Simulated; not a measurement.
In$_{23}$BiP$_{24}$ (cell charge +2, with a compensating background) (cell with a defect)

The calculation's input:

```
crystal:
  lattice:
    - [-8.4125513181, 0.0, -6.9050500627]
    - [4.2062756591, 7.2854831521, -6.9050500627]
    - [4.2062756591, -7.2854831521, -6.9050500627]
  atoms:
    - { symbol: Bi, position: [0.5005785214, 0.3339118548, 0.6672451881] }
    - { symbol: In, position: [0.1666972952, 1.0000306286, 0.3333639619] }
    - { symbol: In, position: [0.3286380885, 0.1651239351, 1.0023269085] }
    - { symbol: In, position: [0.8356602419, 0.1619714219, 0.4984572685] }
    - { symbol: In, position: [0.3317906018, 0.6689935752, 0.4953047552] }
    - { symbol: In, position: [0.9996497289, 0.3333052885, 0.1663480739] }
    - { symbol: In, position: [0.6696690709, 0.995697681, 0.8334324414] }
    - { symbol: In, position: [0.4999719551, 0.8330147406, 0.1663163955] }
    - { symbol: In, position: [0.1623643476, 0.500099108, 0.8363357375] }
    - { symbol: In, position: [0.9996814072, 0.8329830622, 0.6666386218] }
    - { symbol: In, position: [0.6667657747, 0.5030024042, 0.3290310143] }
    - { symbol: In, position: [0.8332173163, 0.6665506497, 0.999883983] }
    - { symbol: In, position: [0.8366504031, 0.5030347119, 0.66827713] }
    - { symbol: In, position: [0.5024457664, 0.1655921088, 0.329109713] }
    - { symbol: In, position: [0.6697013786, 0.3349437967, 1.0033170697] }
    - { symbol: In, position: [0.1624430464, 0.3357790997, 0.4989254422] }
    - { symbol: In, position: [0.6667191201, 0.8327736096, 0.4996651534] }
    - { symbol: In, position: [0.3329984867, 0.5000524534, 0.166106943] }
    - { symbol: In, position: [0.9994402763, 0.1663318201, 0.8333857867] }
    - { symbol: In, position: [0.8341271103, 0.9992267574, 0.1664218219] }
    - { symbol: In, position: [0.5016104633, 0.6699837364, 0.8363680452] }
    - { symbol: In, position: [0.3322587755, 0.9957763797, 0.669112433] }
    - { symbol: In, position: [0.9997551552, 0.6674604437, 0.3325600907] }
    - { symbol: In, position: [0.165893424, 0.8330884886, 1.000793777] }
    - { symbol: P, position: [0.3688356754, 0.2021690087, 0.535502342] }
    - { symbol: P, position: [0.0420750231, 0.8754083564, 0.2087416897] }
    - { symbol: P, position: [0.2072381539, 0.041131838, 0.8752344716] }
    - { symbol: P, position: [0.7085678049, 0.0405714873, 0.3744651714] }
    - { symbol: P, position: [0.2077985047, 0.5419011382, 0.3739048206] }
    - { symbol: P, position: [0.8760508686, 0.2074993984, 0.0419610392] }
    - { symbol: P, position: [0.5425333688, 0.8754929001, 0.7077397443] }
    - { symbol: P, position: [0.3741660651, 0.7086277058, 0.0427175352] }
    - { symbol: P, position: [0.0421595667, 0.3744064109, 0.7092000355] }
    - { symbol: P, position: [0.8752943725, 0.7093842019, 0.5408327318] }
    - { symbol: P, position: [0.5410730776, 0.3758667022, 0.2088262334] }
    - { symbol: P, position: [0.7081443073, 0.5414776406, 0.8748109739] }
    - { symbol: P, position: [0.7199519273, 0.3771627556, 0.5349034942] }
    - { symbol: P, position: [0.3749567788, 0.0406873024, 0.2086363027] }
    - { symbol: P, position: [0.5438294223, 0.2015701609, 0.886618594] }
    - { symbol: P, position: [0.041969636, 0.2082901121, 0.3740206358] }
    - { symbol: P, position: [0.5416310734, 0.7089303773, 0.3748726418] }
    - { symbol: P, position: [0.2082059751, 0.3749644067, 0.0422637106] }
    - { symbol: P, position: [0.8755970439, 0.0415393084, 0.70829774] }
    - { symbol: P, position: [0.7086028883, 0.8741561317, 0.0428357825] }
    - { symbol: P, position: [0.3682368275, 0.5532852607, 0.7104960889] }
    - { symbol: P, position: [0.2073539691, 0.8753029693, 0.5416234455] }
    - { symbol: P, position: [0.8761691159, 0.5419362216, 0.207489465] }
    - { symbol: P, position: [0.0408227984, 0.7095024492, 0.875269555] }
  host:
    lattice:
      - [4.2062756591, 0.0, 0.0]
      - [-2.1031378295, 3.6427415761, 0.0]
      - [0.0, 0.0, 6.9050500627]
    atoms:
      - { symbol: In, position: [0.6666666667, 0.3333333333, 0.5001684392] }
      - { symbol: In, position: [0.3333333333, 0.6666666667, 0.0001684392] }
      - { symbol: P, position: [0.6666666667, 0.3333333333, 0.8748325608] }
      - { symbol: P, position: [0.3333333333, 0.6666666667, 0.3748325608] }
total_charge: 2
basis:
  ecutwfc: 420
  xc_grid: 2
kpoints:
  mp_grid: { grid: [2, 2, 2], shift: [0.5, 0.5, 0.5] }
hamiltonian:
  xc: pbe
scf:
  occupations: { method: gaussian, width: 0.01 }
output:
  forces: true
  stress: false
  eigenvalues: true
  charged_corrections:
    defect_position: [0.49994385, 0.33327719, 0.66661052]
    epsilon: [[13.8952, 0.0, 0.0], [0.0, 13.8952, 0.0], [0.0, 0.0, 14.9082]]
  write_density: true
  write_potential: true
  elf: true
  volumetric_format: npy
relax:
  adjacent_minimum: "off"
  f_tol: 0.025
  max_steps: 45
```

Command:

```sh
dft run input.yaml --threads 4 --pin off --max-ram 6144MiB --backend cpu --events-out ev --progress --plain --runs-dir out
```

The fields are those of the relaxed geometry.

Computed with DFT PBE, scalar-relativistic, plane waves, PAW.

Question: Predict the valence pseudo-density and electron localisation function between the atoms.

Answer: In–P (2.57 Å): the density is about 0.44 e/Å³ at the midpoint; the ELF peaks at about 0.90 in the valence shell of P, 0.9 Å from its nucleus, and is about 0.55 at the midpoint.
Bi–P (2.66 Å): the density is about 0.44 e/Å³ at the midpoint; the ELF peaks at about 0.80 in the valence shell of P, 0.9 Å from its nucleus, and is about 0.60 at the midpoint.
In–P (2.59 Å): the density is about 0.41 e/Å³ at the midpoint; the ELF peaks at about 0.90 in the valence shell of P, 0.9 Å from its nucleus, and is about 0.55 at the midpoint.

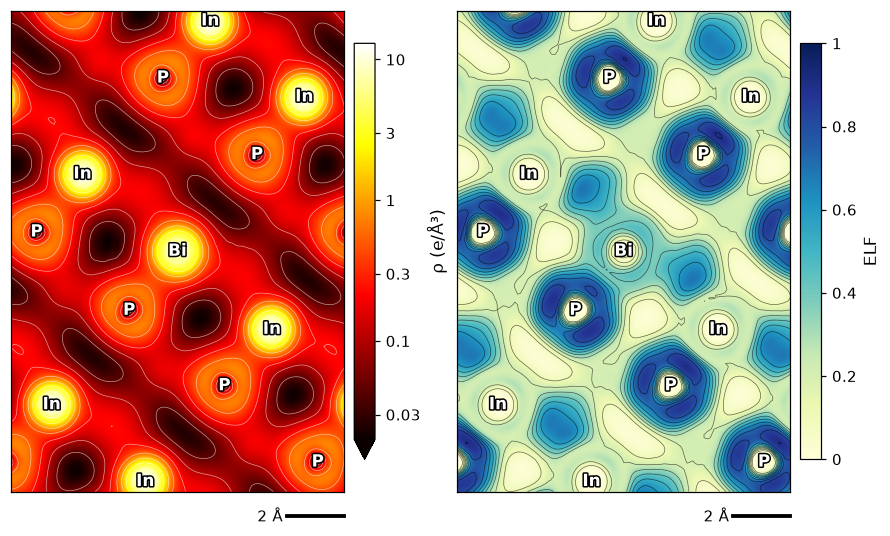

Computed valence pseudo-density and electron localisation function on the (11̄0) plane of the calculation cell, in this order. 

The density is the valence pseudo-density of a PAW calculation; it isn't the true density close to the nuclei.

Run time: the PBE relaxation behind this (48 atoms in its input) took 3.2 min (wall time) on 4 threads of Arm Neoverse V1, with a peak memory of 3.3 GiB. The machine was shared, so the time is rough. The program was a development build.
